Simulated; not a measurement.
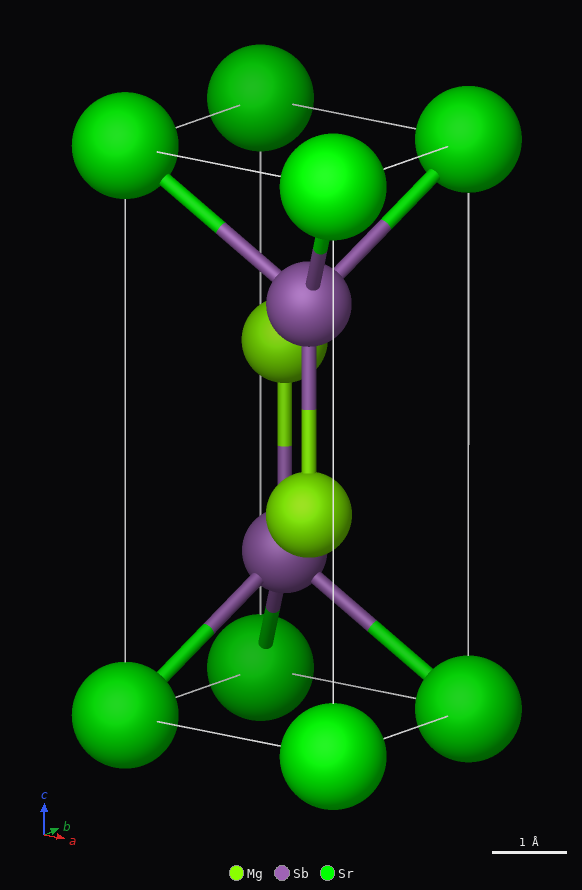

An orthographic ball-and-stick view of the structure, slightly off an axis. Thin lines show the conventional unit cell, with boundary atoms drawn in all their periodic places. Cell: a = 4.70 Å, b = 4.70 Å, c = 7.84 Å, α = 90.00°, β = 90.00°, γ = 120.00°.

It derives from a structure as deposited in the Crystallography Open Database, scaled to 100.2 % of the listed volume. The atoms were relaxed in a fixed cell with the program, DFT, PAW plane waves, r2SCAN.

Question: What can be read from this drawing?

Answer: This is SrMg$_{2}$Sb$_{2}$. It belongs to space group P-3m1 (No. 164) and has a primitive hexagonal lattice. The structure is of the kind named CaAl₂Si₂ type. The cell has 5 atoms, namely 1 Sr, 2 Mg, 2 Sb. Each Mg has four Sb in a tetrahedral arrangement at about 2.9 Å. About every Sb there are four Mg and three Sr (about 2.9 Å to Mg, 3.4 Å to Sr). Around each Sr lie six Sb in an octahedral arrangement at about 3.4 Å. With all bonds counted the structure is a three-dimensional framework. Leaving out the bonds to Sr, what remains is MgSb layers parallel to (001).

The calculation: DFT, PAW plane waves, r2SCAN, with a kinetic-energy cutoff of 500 eV, Brillouin-zone sampling on a 6×6×4 mesh, Fermi-Dirac smearing of 0.035 eV, no spin polarisation.

Question: What is the electronic character?

Answer: A semiconductor at this level, with a gap of 1.35 eV on the k-mesh.

Question: How are the electrons shared out in a Bader analysis?

Answer: Sr +1.44 e; Mg +1.56 e; Sb -2.28 e.

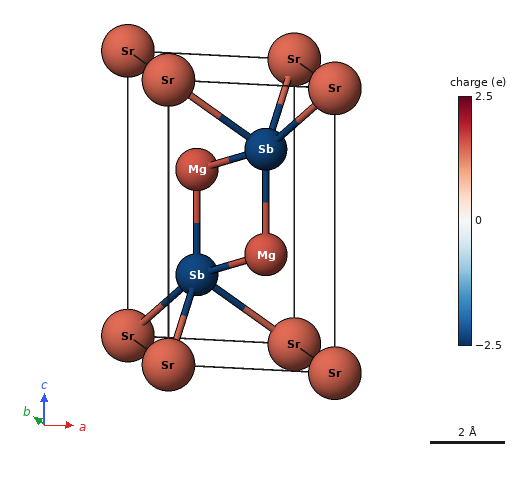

The atoms coloured by those charges. The run's cell of 5 atoms is drawn.

Question: Has the structure come to rest?

Answer: No. All forces vanish to within 0.01 eV/Å. The pressure is 0.5 GPa, so the cell would expand.

Cost: the run behind this (5 atoms in its input) took 56 s (wall time) on 2 threads of Arm Neoverse V1. Launch command: `dft run input.yaml --threads 2 --pin off --max-ram 3584MiB --backend cpu --events-out ev --progress --plain --runs-dir out`. The host was shared with other jobs. The program was a development build.
